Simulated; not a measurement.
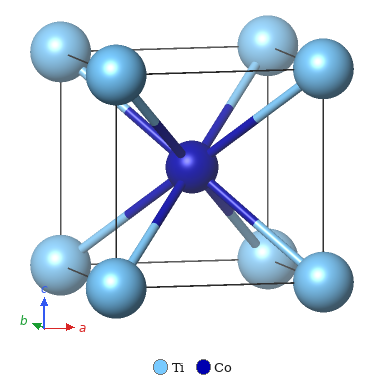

System: TiCo, space group Pm-3m (No. 221). The picture shows the cell.

Starting cell:
```yaml
crystal:
  lattice:
    - [2.93851, 0.00000, 0.00000]
    - [0.00000, 2.93851, 0.00000]
    - [0.00000, 0.00000, 2.93851]
  atoms:
    - { symbol: Ti, position: [0.00000, 0.00000, 0.00000] }
    - { symbol: Co, position: [0.50000, 0.50000, 0.50000] }
```

How it was computed, with an electronic-structure code: all atoms of one element of a crystal moved along a line, all else fixed, by plane-wave density functional theory with PAW datasets, free energies less that of the undisturbed cell, pressure positive in compression; scalar-relativistic. Level: PBEsol, collinear spin.

- wave cutoff: 420 eV
- k mesh: 20×20×20
- occupations: Gaussian
- smearing width: 0.15 eV
- k shift: (0, 0, 0) (mesh steps)
- start: relaxed
- moved element: Ti
- direction: (−0.5774, −0.5774, −0.5774) (Cartesian unit vector)

The points at displacement −0.075, −0.025, 0.05 and 0.1 follow from computed ones by symmetry.

Predict the energy change, force along the direction (sum over moved atoms) and pressure against displacement. The displacement takes the values −0.1000, −0.0750, −0.0500, −0.0250, 0.0000, 0.0250, 0.0500, 0.0750, 0.0875, 0.1000 Å.

The energy rises on both sides of the starting structure, which is therefore the lowest of these points. The energy change is 0.0268 eV/cell at displacement −0.1000 Å and 0.0268 eV/cell at 0.1000 Å; the lowest computed point is at displacement 0.0000 Å (0.0000 eV/cell), in a single well. The force along the direction (sum over moved atoms) falls from 0.53 eV/Å at displacement −0.1000 Å to −0.53 eV/Å at 0.1000 Å, and changes sign near 0.000 Å. The pressure goes from 0.754 GPa at displacement −0.1000 Å to 0.754 GPa at 0.1000 Å, not monotonically, with a low of 0.273 GPa at 0.0000 Å.

| displacement (Å) | energy change (eV/cell) | force along the direction (sum over moved atoms) (eV/Å) | pressure (GPa) |
| --- | --- | --- | --- |
| −0.1000 | 0.0268 | 0.53 | 0.754 |
| −0.0750 | 0.0151 | 0.40 | 0.544 |
| −0.0500 | 0.0067 | 0.27 | 0.394 |
| −0.0250 | 0.0017 | 0.13 | 0.303 |
| 0.0000 | 0.0000 | 0.00 | 0.273 |
| 0.0250 | 0.0017 | −0.13 | 0.303 |
| 0.0500 | 0.0067 | −0.27 | 0.394 |
| 0.0750 | 0.0151 | −0.40 | 0.544 |
| 0.0875 | 0.0205 | −0.47 | 0.642 |
| 0.1000 | 0.0268 | −0.53 | 0.754 |

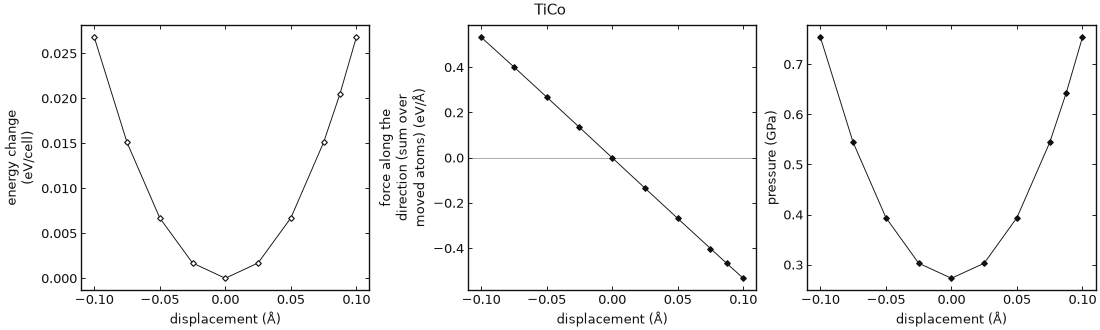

Caveats: state may not be the lowest.

Run times: 6 of the runs behind this (PBEsol single point; inputs of 2 atoms) needed 17 to 72 s of wall time each (median 70 s), on one thread of Intel Xeon 6975P-C (Granite Rapids). Launch command: `dft run input.yaml --threads 1 --pin off --max-ram 2560MiB --backend cpu --events-out ev --progress --plain --runs-dir out`. The hosts were shared with other jobs. The program was a development build.
